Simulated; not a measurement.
## A series of single points on LaMg

System: LaMg (Pm-3m, 2 atoms in the cell).
Method: DFT, LDA, all-electron PAW with datasets made for the crystal, scalar-relativistic, no spin polarisation.

The 8 runs differ only in the geometry, by an even scaling of the cell at fixed fractional positions. The structure derives from an entry of the Crystallography Open Database.

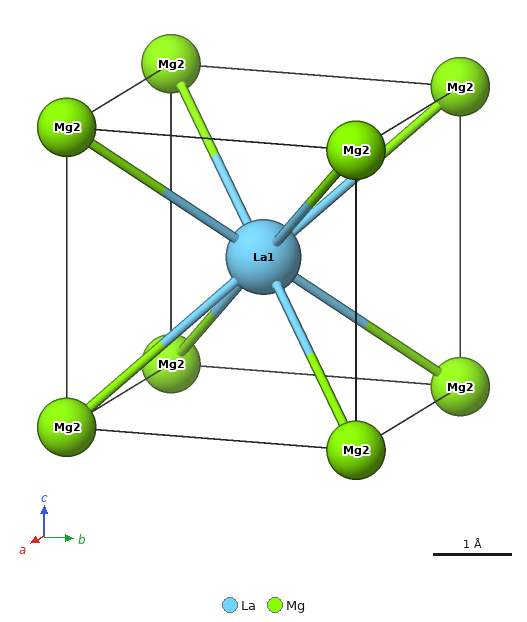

Figure 1. The structure of run 5 (ball-and-stick view of the cell of the calculation, seen slightly off an axis; atoms are numbered from 1 in the order of the input).

**Input of run 5**
```yaml
crystal:
  lattice:
    - [3.9781728542, 0.0, 0.0]
    - [0.0, 3.9781728542, 0.0]
    - [0.0, 0.0, 3.9781728542]
  atoms:
    - { symbol: La, position: [0.5, 0.5, 0.5] }
    - { symbol: Mg, position: [0.0, 0.0, 0.0] }
kpoints:
  mp_grid: { grid: [10, 10, 10] }
scf:
  occupations: { method: fermi_dirac, width: 0.08 }
hamiltonian:
  xc: lda
  pseudopotentials: { kind: all_electron, datasets: crystal }
output:
  forces: true
  stress: true
  eigenvalues: true
  efg: { contact_densities: true }
```

Command:
```bash
dft run input.yaml --threads 1 --pin off --max-ram 3072MiB --backend cpu --events-out ev --progress --plain --runs-dir out
```

Run 2 differs from it as follows:
```diff
-    - [3.9781728542, 0.0, 0.0]
-    - [0.0, 3.9781728542, 0.0]
-    - [0.0, 0.0, 3.9781728542]
+    - [3.9114123499, 0.0, 0.0]
+    - [0.0, 3.9114123499, 0.0]
+    - [0.0, 0.0, 3.9114123499]
```

**Results, with one run withheld**

```csv
run,volume per atom (Å³),"free energy per atom, from the lowest run given (meV)",pressure (GPa)
1,29.297,0.00,−0.69
2,29.921,?,?
3,30.544,11.03,−2.10
4,30.856,15.43,−2.41
5,31.479,25.97,−2.99
6,31.791,32.05,−3.26
7,32.414,45.74,−3.76
8,33.037,61.28,−4.22
```

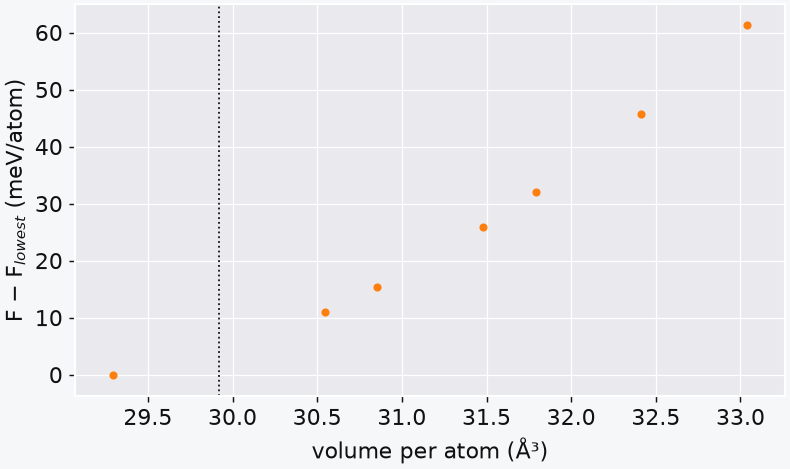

Figure 2. Free energy per atom of the runs given; the dotted line marks run 2.

Fit the runs given and predict run 2.

A cubic polynomial in V^(−2/3) (the Birch–Murnaghan form), fitted to the 7 runs given, misses them by at most 0.01 meV per atom. With x = V^(−2/3) − 0.10067 Å⁻², it reads F = 22.841 − 8268.5 x + 7.2128e+05 x² − 1.5257e+06 x³ (meV per atom). At run 2 it gives 4.15 meV per atom, and the run itself gives 4.14. The slope of the fit gives a pressure −dF/dV of −1.43 GPa there, and the run prints −1.43 GPa. The fit has no minimum inside this range.

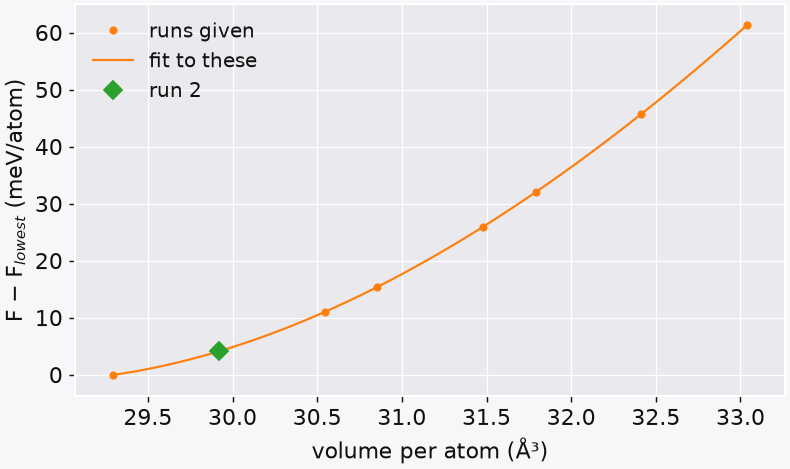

Figure 3. The fit and the withheld run.

**Output, shortened to warnings, some set-up lines, iterations and results (run 2)**
```
Basis set: ecut = 240 eV, 485 PW (Γ)
Symmetry: 48 space group operations
k-points: 56 of 1000
Initial density: superposition of atomic densities (neutral atoms: chi_scale 0, normalization atom)
[...]
SCF iter   1: F=—  HF=-236363.943209 eV  |F-HF|=—  |Δ(HF+E_count)|=         —  Δρ=1.02e-2  dr2=1.46e-1  ethr=1.14e-3  ⟨swp⟩=2.8  Hψ=6806  notcnv=0
SCF iter   2: F=—  HF=-236363.889889 eV  |F-HF|=—  |Δ(HF+E_count)|=   5.33e-2  Δρ=7.18e-3  dr2=6.83e-2  ethr=1.12e-3  ⟨swp⟩=2.1  Hψ=2090  notcnv=0
SCF iter   3: F=—  HF=-236363.853201 eV  |F-HF|=—  |Δ(HF+E_count)|=   3.67e-2  Δρ=1.10e-3  dr2=9.49e-4  ethr=7.13e-6  ⟨swp⟩=2.9  Hψ=4765  notcnv=0  defer=1
SCF iter   4: F=—  HF=-236363.852584 eV  |F-HF|=—  |Δ(HF+E_count)|=   6.17e-4  Δρ=3.04e-4  dr2=7.62e-5  ethr=7.13e-6  ⟨swp⟩=2.1  Hψ=1488  notcnv=0  defer=1
SCF iter   5: F=—  HF=-236363.852519 eV  |F-HF|=—  |Δ(HF+E_count)|=   6.57e-5  Δρ=9.65e-5  dr2=1.19e-5  ethr=5.86e-7  ⟨swp⟩=3.0  Hψ=1617  notcnv=0  defer=1
SCF iter   6: F=—  HF=-236363.852515 eV  |F-HF|=—  |Δ(HF+E_count)|=   3.29e-6  Δρ=1.82e-5  dr2=3.68e-7  ethr=9.14e-8  ⟨swp⟩=3.8  Hψ=1735  notcnv=0  defer=1
SCF iter   7: F=-236363.852515 eV  HF=-236363.852515 eV  |F-HF|=5.33e-9  |Δ(HF+E_count)|=   6.82e-8  Δρ=6.26e-6  dr2=9.09e-9  ethr=2.83e-9  ⟨swp⟩=3.9  Hψ=1957  notcnv=0  …
SCF 1 converged in 7 iterations: F = -236363.852515 eV  dr2 = 9.09e-9
  Residual-converged pass: ⟨swp⟩=5.0  Hψ=2361  notcnv=0  max |occ|·‖R‖ = 4.9e-6 eV (tolerance 5.3e-6 eV)  dr2=1.02e-8  dr2_onsite=1.41e-8  max |Δocc| = 6.1e-8
SCF converged after 7 iterations
Free energy (F): -236363.852515 eV
Harris-Foulkes:  -236363.852515 eV  (|F-HF|=5.33e-9)
Internal energy: -236363.813105 eV  (E = F + TS)
E sigma→0 (E₀):  -236363.832810 eV
Entropy (-TS):   -0.039410 eV (-19.705 meV/atom)
Past the cutoff: the bands carry plane waves up to 1.75 times it, of which those up to 1.5 times it add -0.000062 eV an atom, each by itself; the spheres take 0.000051 eV an atom off the energy for waves past 1.75 times it
By the cutoff:   a pressure is off by up to 0.004 GPa (1.2 times the spheres' own share and the shells' term, over an atom's volume, and 0.004 GPa: a bound that held against runs at twice the plane waves)
Past the cutoffs: a stress includes 0.0003 GPa for waves and charges beyond them, in addition to the slope of what the spheres take
In the spheres:  the bands' charges fall short by 7.2e-7 e at most (sound up to 1e-3)
Fermi energy:    10.438469 eV
--- Per-component energies (eV) ---
  E_band       = -36.590130
  E_kinetic    = 253.529195
  E_local      = -366.848291  (includes V_loc(G=0)·N_el)
  E_nonlocal   = -20.646076
  E_hartree    = 152.122288
  E_xc         = -165.336209
  E_vxc        = -208.607463  (∫ρ·V_xc dr)
  E_paw        = -236829.069002  (= ΣΔE_a)
  E_vpaw       = -1328.481929  (= ΣTr[D̂ρ^β])
  E_ewald      = -717.784696
  E_smearing   = -0.039410  (= −TS)
  E_closure    = 1330.219685  (closes the sum)
  Σ components = -236363.852515   (vs F -236363.852515, Δ=0.00e0)
  The terms above E_closure are by the made datasets' own strengths, without shells solved beside the bands.
--- Forces (eV/Å), atoms counted from 1 ---
  atom   1  La     0.00000000     0.00000000    -0.00000000
  atom   2  Mg    -0.00000000    -0.00000000    -0.00000000
  max |Σ_I F_I| component: 9.14e-30 eV/Å
--- Stress (GPa, compression-positive) ---
       -1.429193       0.000000       0.000000
       -0.000000      -1.429193       0.000000
        0.000000       0.000000      -1.429193
  P = ⅓ Tr σ = -1.4292 GPa (-14.292 kbar)
--- PAW observables at the nuclei: V_zz in 10²¹ V/m², potentials from the cell's mean, atoms counted from 1 ---
  atom   1  La V_zz =    -0.000000   η = 0.0000   by run symmetry: forbidden
            electrostatic potential = -9868.120699 V   contact ρ = 2237982.266746 e/Å³
  atom   2  Mg V_zz =    +0.000000   η = 0.0000   by run symmetry: forbidden
            electrostatic potential = -1101.757367 V   contact ρ = 7724.616103 e/Å³
```

Warnings of the run: the field gradients leave out spin–orbit coupling.

Run times: 8 timed runs behind this (inputs of 2 atoms) took 7.9 to 9.4 s of wall time each (median 8.5 s), on one thread of Intel Xeon Platinum 8375C (Ice Lake). The hosts were shared, so the times are rough. The program was a development build.
